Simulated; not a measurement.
**SrWO4: density, localisation and related maps**

Input file:

```
crystal:
  lattice:
    - [-2.7201121709, 2.7201121709, 5.9699255756]
    - [2.7201121709, -2.7201121709, 5.9699255756]
    - [2.7201121709, 2.7201121709, -5.9699255756]
  atoms:
    - { symbol: Sr, position: [0.75, 0.25, 0.5] }
    - { symbol: Sr, position: [0.0, 0.0, 0.0] }
    - { symbol: W, position: [0.25, 0.75, 0.5] }
    - { symbol: W, position: [0.5, 0.5, 0.0] }
    - { symbol: O, position: [0.44084291, 0.81857378, 0.09339807] }
    - { symbol: O, position: [0.56857378, 0.97517571, 0.87773087] }
    - { symbol: O, position: [0.09744484, 0.69084291, 0.12226913] }
    - { symbol: O, position: [0.72517571, 0.34744484, 0.90660193] }
    - { symbol: O, position: [0.02482429, 0.90255516, 0.59339807] }
    - { symbol: O, position: [0.65255516, 0.55915709, 0.37773087] }
    - { symbol: O, position: [0.18142622, 0.27482429, 0.62226913] }
    - { symbol: O, position: [0.30915709, 0.43142622, 0.40660193] }
basis:
  ecutwfc: 420
kpoints:
  mp_grid: { grid: [6, 6, 6] }
hamiltonian:
  xc: pbe
scf:
  occupations: { method: gaussian, width: 0.02 }
output:
  forces: true
  stress: true
  eigenvalues: true
  write_density: true
  write_potential: true
  elf: true
  volumetric_format: npy
relax:
  adjacent_minimum: "off"
  f_tol: 0.005
  max_steps: 80
  cell: { stress_tol: 0.05 }
```

Run with:

```sh
dft run input.yaml --threads 4 --pin off --max-ram 10240MiB --backend cpu --events-out ev --progress --plain --runs-dir out
```

Below, planes, directions and counts refer to the conventional cell (a = 5.49 Å, b = 5.49 Å, c = 12.13 Å, α = 90.00°, β = 90.00°, γ = 90.00°).

The fields are those of the relaxed geometry.

Space group I4₁/a; a structure from a database of computed crystals, not necessarily the ambient phase.

Level of theory: DFT PBE, scalar-relativistic, plane waves, PAW.

In a PAW calculation such maps are meaningful between the atoms, not at the nuclei.

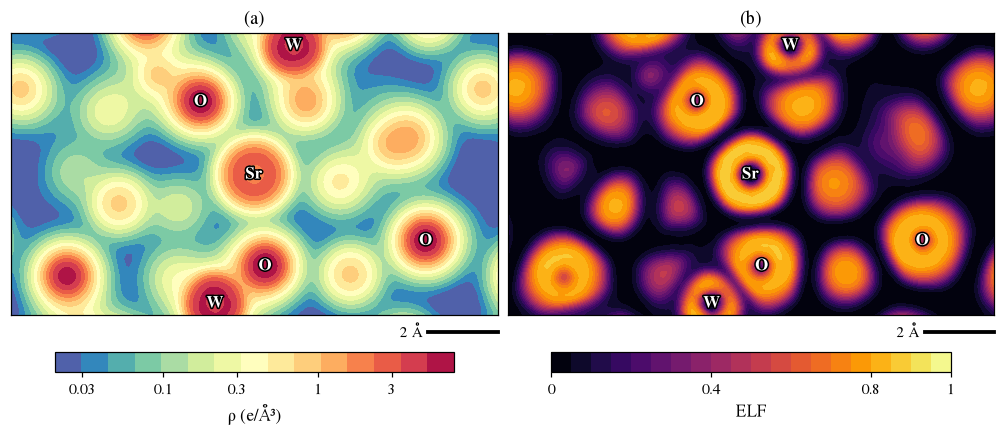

Figure 1. (a) valence charge density (pseudo); (b) electron localisation function on the (111) plane of the conventional cell.

What do the fields say about this system?

Answer. The plane passes through Sr, W and O nuclei.
Atoms just off the plane (Sr, 0.9 Å away, W, 0.9 Å away and O, 0.3 Å away) can leave unmarked features too.
W–O (1.80 Å): ρ is about 1.5 e/Å³ halfway; the ELF peaks at about 0.75 in the valence shell of O, 0.5 Å from its nucleus, and drops to about 0.30 between the two atoms.
Sr–O (2.61 Å): ρ at the midpoint is about 0.19 e/Å³; the ELF peaks at about 0.85 in the valence shell of O, 0.7 Å from its nucleus, and drops to about 0.05 between the two atoms; an ionic contact with no shared pair.
Sr–O (2.65 Å): the density is about 0.17 e/Å³ at the midpoint; the ELF is about 0.05 at the midpoint; an ionic contact with no shared pair.
Between the atoms the lowest density in this plane is 0.01 e/Å³.
The features right at Sr and W lie inside the PAW spheres, where the map follows smoothed inner orbitals and isn't to be read closely.

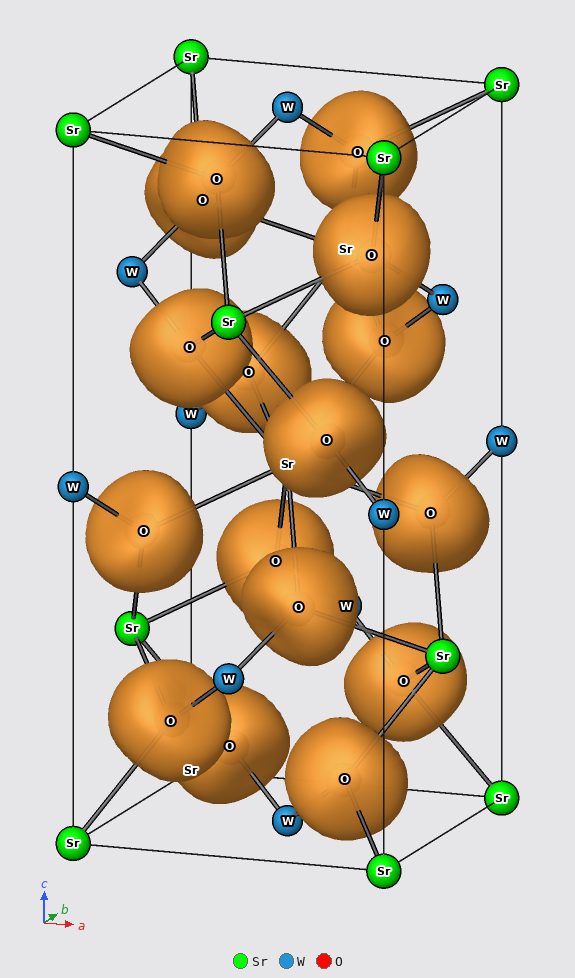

Figure 2. Isosurface of the ELF at 0.6 (orange), seen slightly off an axis. Only the valence region is drawn (cores and ρ < 0.01 e/Å³ removed). Sticks mark near contacts.

What do the ELF domains correspond to?

Answer. At this value the surface marks out 16 regions wrapped around O (the valence shell of each), counted in one cell of 24 atoms. Regions shared between cells count once.

Does the calculation give a band gap?

Answer. It is gapped, with a Kohn–Sham gap of 4.4 eV on the k-point mesh (the band edges may lie off the mesh, which would make the gap smaller).

A run of the PBE cell relaxation behind this (12 atoms in its input) needed 1.7 min (wall time) on 4 threads of Intel Xeon Platinum 8259CL (Skylake/Cascade Lake), with a peak memory of 0.88 GiB. The host was shared, so the time is rough. The program was a development build.
